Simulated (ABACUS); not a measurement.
**Single-point calculation at one volume of an equation of state, with input and output: BN (part 2 of 2)**

BN (P6₃mc, 4 atoms in the cell); Kohn-Sham DFT of a periodic cell, PBE, PseudoDojo NC SR 0.4.1 PBE standard, no spin polarisation (ABACUS 3.10.1); cutoff 1360.57 eV, 12×12×6 k-mesh, fermi-dirac of 0.05 eV. The structure derives from a Materials Project entry. It belongs to a series of runs on one base structure; here: volume scaled by 1.04. The settings are looser than a standard set-up, so the numbers are not reference values.

Geometry of the input (Å; fractional positions):
```
2.5875  0.0000  0.0000
-1.2938  2.2409  0.0000
0.0000  0.0000  4.2825
N  0.3333  0.6667  0.1253
N  0.6667  0.3333  0.6253
B  0.3333  0.6667  0.4997
B  0.6667  0.3333  0.9997
```

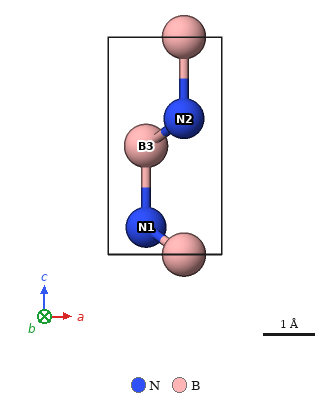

The structure (ball-and-stick view of the cell of the calculation, along the b axis; atoms are numbered from 1 in the order of the input).

The program's output, continued
```
----------------------------------------------------------
     Energy           Rydberg                 eV
----------------------------------------------------------
 E_KohnSham     -53.2960048845       -725.1293470654
 E_Harris       -51.5748682830       -701.7120822479
 E_Fermi        1.1719931647         15.9457850575
----------------------------------------------------------

 LCAO ALGORITHM --------------- ION=   1  ELEC=   2--------------------------------

 Density error is 0.0686199590042
----------------------------------------------------------
     Energy           Rydberg                 eV
----------------------------------------------------------
 E_KohnSham     -53.3692419643       -726.1257886554
 E_Harris       -54.1348870437       -736.5429243808
 E_Fermi        1.2496951951         17.0029754170
----------------------------------------------------------

 LCAO ALGORITHM --------------- ION=   1  ELEC=   3--------------------------------

 Density error is 0.0137831764704
----------------------------------------------------------
     Energy           Rydberg                 eV
----------------------------------------------------------
 E_KohnSham     -53.3834710797       -726.3193857016
 E_Harris       -53.2936439828       -725.0972253496
 E_Fermi        1.2415425995         16.8920536625
----------------------------------------------------------

 LCAO ALGORITHM --------------- ION=   1  ELEC=   4--------------------------------

 Density error is 0.000719266450837
----------------------------------------------------------
     Energy           Rydberg                 eV
----------------------------------------------------------
 E_KohnSham     -53.3834902602       -726.3196466667
 E_Harris       -53.3875193290       -726.3744649600
 E_Fermi        1.2494731462         16.9999542864
----------------------------------------------------------

 LCAO ALGORITHM --------------- ION=   1  ELEC=   5--------------------------------

 Density error is 0.000144757888004
----------------------------------------------------------
     Energy           Rydberg                 eV
----------------------------------------------------------
 E_KohnSham     -53.3834910595       -726.3196575411
 E_Harris       -53.3824061085       -726.3048960260
 E_Fermi        1.2495206433         17.0006005173
----------------------------------------------------------

 LCAO ALGORITHM --------------- ION=   1  ELEC=   6--------------------------------

 Density error is 2.79243109574e-06
----------------------------------------------------------
     Energy           Rydberg                 eV
----------------------------------------------------------
 E_KohnSham     -53.3834910629       -726.3196575878
 E_Harris       -53.3834811046       -726.3195220979
 E_Fermi        1.2496151431         17.0018862537
----------------------------------------------------------

 LCAO ALGORITHM --------------- ION=   1  ELEC=   7--------------------------------

 Density error is 4.93725491115e-07
----------------------------------------------------------
     Energy           Rydberg                 eV
----------------------------------------------------------
 E_KohnSham     -53.3834910629       -726.3196575878
 E_Harris       -53.3834976320       -726.3197469642
 E_Fermi        1.2496162242         17.0019009620
----------------------------------------------------------

 LCAO ALGORITHM --------------- ION=   1  ELEC=   8--------------------------------

 Density error is 1.68216169173e-07
----------------------------------------------------------
     Energy           Rydberg                 eV
----------------------------------------------------------
 E_KohnSham     -53.3834910629       -726.3196575878
 E_Harris       -53.3834888575       -726.3196275821
 E_Fermi        1.2496159985         17.0018978922
----------------------------------------------------------

 LCAO ALGORITHM --------------- ION=   1  ELEC=   9--------------------------------

 Density error is 3.30844652325e-08
----------------------------------------------------------
     Energy           Rydberg                 eV
----------------------------------------------------------
 E_KohnSham     -53.3834910629       -726.3196575878
 E_KS(sigma->0) -53.3834910629       -726.3196575878
 E_Harris       -53.3834915077       -726.3196636388
 E_band         3.1116947740         42.3367793639
 E_one_elec     8.5295881315         116.0510001817
 E_Hartree      7.0349781817         95.7157885767
 E_xc           -17.2001350356       -234.0198428530
 E_Ewald        -51.7479223406       -704.0666034931
 E_entropy(-TS) 0.0000000000         0.0000000000
 E_descf        0.0000000000         0.0000000000
 E_exx          0.0000000000         0.0000000000
 E_Fermi        1.2496160480         17.0018985649
----------------------------------------------------------

 charge density convergence is achieved
 final etot is -726.31965759 eV
 EFERMI = 17.001898565 eV

 STATE ENERGY(eV) AND OCCUPATIONS    NSPIN == 1
 1/76 kpoint (Cartesian) = 0.0000 0.0000 0.0000 (698 pws)
       1       -9.32620     0.00231481
       2       -5.42585     0.00231481
       3       0.184608     0.00231481
       4        8.31794     0.00231481
       5        8.31794     0.00231481
       6        10.2313     0.00231481
       7        10.5127     0.00231481
       8        10.5127     0.00231481
       9        19.3010    2.48251e-23
      10        19.3010    2.48251e-23
      11        19.3326    1.31846e-23
      12        20.9534    1.10100e-37

 2/76 kpoint (Cartesian) = -0.032206 0.018594 0.0000 (702 pws)
       1       -9.17682      0.0138889
       2       -5.32013      0.0138889
       3       0.320932      0.0138889
       4        7.64849      0.0138889
       5        8.04190      0.0138889
       6        9.93330      0.0138889
       7        10.0741      0.0138889
       8        10.3406      0.0138889
       9        19.1115    6.59068e-21
      10        19.5930    4.33519e-25
      11        19.6653    1.02083e-25
      12        21.4249    5.31331e-41

 3/76 kpoint (Cartesian) = -0.064411 0.037188 0.0000 (702 pws)
       1       -8.73532      0.0138889
       2       -5.01857      0.0138889
       3       0.723601      0.0138889
       4        6.05622      0.0138889
       5        7.39525      0.0138889
       6        8.50794      0.0138889
       7        9.61095      0.0138889
       8        9.88040      0.0138889
       9        19.0430    2.59451e-20
      10        20.1065    1.50242e-29
      11        20.3200    2.09999e-31
      12        22.1190    4.96886e-47

 4/76 kpoint (Cartesian) = -0.096617 0.055782 0.0000 (706 pws)
       1       -8.02510      0.0138889
       2       -4.57877      0.0138889
       3        1.37137      0.0138889
       4        4.21601      0.0138889
       5        6.67848      0.0138889
       6        6.74655      0.0138889
       7        8.86099      0.0138889
       8        9.29921      0.0138889
       9        19.1201    5.54870e-21
      10        20.5826    1.09877e-33
      11        21.1689    8.89035e-39
      12        22.3482    5.07090e-49

 5/76 kpoint (Cartesian) = -0.12882 0.074375 0.0000 (717 pws)
       1       -7.10052      0.0138889
       2       -4.14491      0.0138889
       3        2.20561      0.0138889
       4        2.61253      0.0138889
       5        5.02036      0.0138889
       6        6.08402      0.0138889
       7        7.87167      0.0138889
       8        8.77532      0.0138889
       9        19.3576    4.79930e-23
      10        20.8953    2.11226e-36
      11        21.8823    5.64419e-45
      12        22.5181    1.69707e-50

 6/76 kpoint (Cartesian) = -0.16103 0.092969 0.0000 (713 pws)
       1       -6.09862      0.0138889
       2       -4.00009      0.0138889
       3        1.60567      0.0138889
       4        3.07108      0.0138889
       5        3.69271      0.0138889
       6        5.70297      0.0138889
       7        6.80646      0.0138889
       8        8.42377      0.0138889
       9        19.7281    2.90407e-26
      10        20.8100    1.16375e-35
      11        22.3340    6.74490e-49
      12        22.8324    3.15751e-53

[... levels at 70 further k points ...]

 correction force for each atom along direction 1 is 0.00514708
 correction force for each atom along direction 2 is -0.00405967
 correction force for each atom along direction 3 is 1.64791e-07
------------------------------------------------------------------------------------------
 TOTAL-FORCE (eV/Angstrom)
------------------------------------------------------------------------------------------
                        N1         0.0000000000         0.0000000000         0.1511280114
                        N2         0.0000000000         0.0000000000         0.1511280114
                        B1         0.0000000000         0.0000000000        -0.1511280114
                        B2         0.0000000000         0.0000000000        -0.1511280114
------------------------------------------------------------------------------------------

----------------------------------------------------------------
 TOTAL-STRESS (KBAR)
----------------------------------------------------------------
        52.4100460260         0.0000000012         0.0000000000
         0.0000000012        52.4100460285         0.0000000000
         0.0000000000         0.0000000000        39.4518651931
----------------------------------------------------------------
 TOTAL-PRESSURE: 48.090652 KBAR

 --------------------------------------------
 !FINAL_ETOT_IS -726.3196575878263275 eV
 --------------------------------------------
```

Standard output
```
ABACUS v3.10.1

               Atomic-orbital Based Ab-initio Computation at UStc

 UNIFORM GRID DIM        : 32 * 32 * 54
 UNIFORM GRID DIM(BIG)   : 8 * 8 * 27
 ---------------------------------------------------------
 Self-consistent calculations for electrons
 ---------------------------------------------------------
 SPIN    KPOINTS         PROCESSORS  THREADS     NBASE
 1       76              4           4           16
 ---------------------------------------------------------
 Use Systematically Improvable Atomic bases
 ---------------------------------------------------------
 ELEMENT ORBITALS        NBASE       NATOM       XC
 N       1s1p-6au        4           2
 B       1s1p-7au        4           2
 ---------------------------------------------------------
 Initial plane wave basis and FFT box
 ---------------------------------------------------------
 -------------------------------------------
 SELF-CONSISTENT :
 -------------------------------------------
 START CHARGE      : atomic
 ITER       ETOT/eV          EDIFF/eV         DRHO     TIME/s
 GE1     -7.25129347e+02   0.00000000e+00   1.4783e-01   0.73
 GE2     -7.26125789e+02  -9.96441590e-01   6.8620e-02   0.72
 GE3     -7.26319386e+02  -1.93597046e-01   1.3783e-02   0.70
 GE4     -7.26319647e+02  -2.60965112e-04   7.1927e-04   0.69
 GE5     -7.26319658e+02  -1.08743802e-05   1.4476e-04   0.69
 GE6     -7.26319658e+02  -4.67349662e-08   2.7924e-06   0.70
 GE7     -7.26319658e+02  -2.99690326e-12   4.9373e-07   0.75
 GE8     -7.26319658e+02  -1.35344018e-11   1.6822e-07   0.89
 GE9     -7.26319658e+02  -1.83681168e-12   3.3084e-08   0.68
----------------------------------------------------------------
 TOTAL-STRESS (KBAR)
----------------------------------------------------------------
        52.4100460260         0.0000000012         0.0000000000
         0.0000000012        52.4100460285         0.0000000000
         0.0000000000         0.0000000000        39.4518651931
----------------------------------------------------------------
 TOTAL-PRESSURE: 48.090652 KBAR
```

Key numbers

| quantity | value |
| --- | --- |
| outcome | converged |
| space group (tolerance 0.01 Å) | P6₃mc (186) |
| electrons treated | 16 |
| free energy | −726.3197 eV |
| Fermi energy | 17.002 eV |
| gap on the k-point mesh | 8.35 eV |
| pressure | 4.81 GPa |
| largest force (length of the vector) | 0.151 eV/Å |
| hardware | 4 threads of Intel Xeon @ 2.50GHz (Skylake/Cascade Lake), 189 GiB of memory available, shared host |
| wall time | 9.1 s (CPU time 35 s) |
| peak memory | 0.36 GiB |

Settings noted for this run: volume scaled by 1.04. The settings depart from the standard set-up of this series, which can bear on the numbers. Points of doubt noted for this run: home made orbitals.
